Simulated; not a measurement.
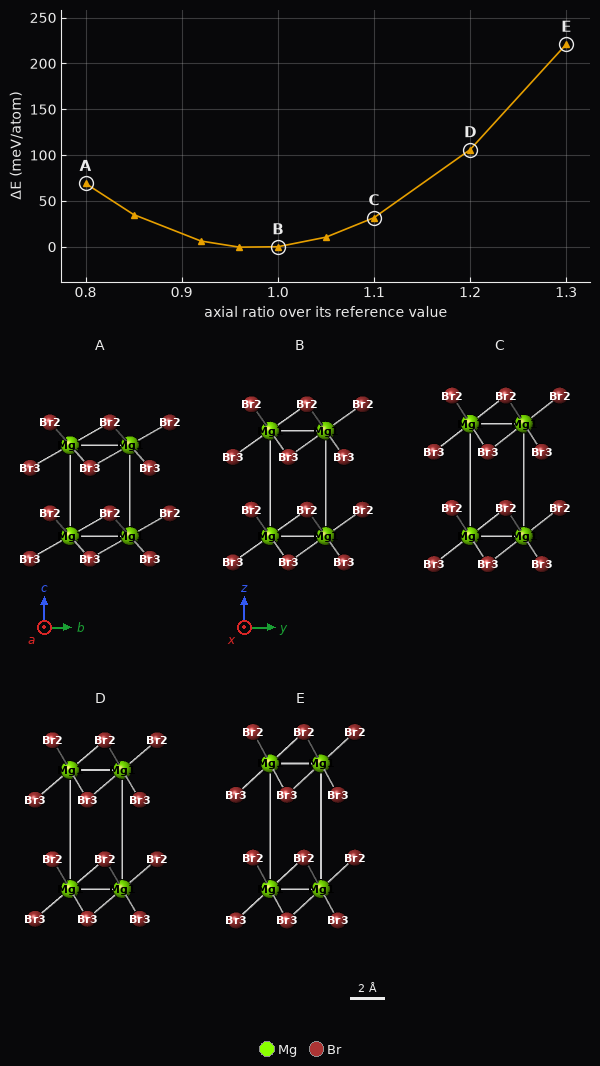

Crystalline MgBr2 (P-3m1): the ratio of the cell's length along z to its lengths across, counted as 1 for the reference, is changed at fixed volume (a c/a path), with the atoms kept at their fractional coordinates. x, y and z are the Cartesian axes of the input. The lettered frames are marked on the plot. A ball-and-stick model of the cell of the calculation, seen along the a axis.

All numbers below come from DFT PBEsol, scalar-relativistic, plane waves, PAW. Settings: plane-wave cutoff 420 eV; k-point mesh 12 × 12 × 4; occupations gaussian; smearing width 0.05 eV; no spin polarisation. Energies (free energies at the smearing named) are counted from the cell as listed in its source, which wasn't relaxed.

> Read off the main features of the energy profile.

Of the computed points the lowest is at the relative ratio 0.96, −0.4 meV/atom. The unrelaxed reference is under a pressure of −0.9 GPa. The distortion keeps the space group P-3m1. At the relative ratio 1.30 the cell of the drawing goes a 3.810 → 3.491 Å, b 3.810 → 3.491 Å, c 6.260 → 7.457 Å.

Limits of the set-up: without a dispersion correction the spacing of layers or molecules that only dispersion holds together is unreliable.

Run times: 9 of the runs behind this (PBEsol single point; inputs of 3 atoms) took 4.5 to 6.9 s of wall time each (median 5 s), on one thread of Arm Neoverse V1. Launch command: `dft run input.yaml --threads 1 --pin off --max-ram 2560MiB --backend cpu --events-out ev --progress --plain --runs-dir out`. The hosts were shared with other jobs. The program was a development build.
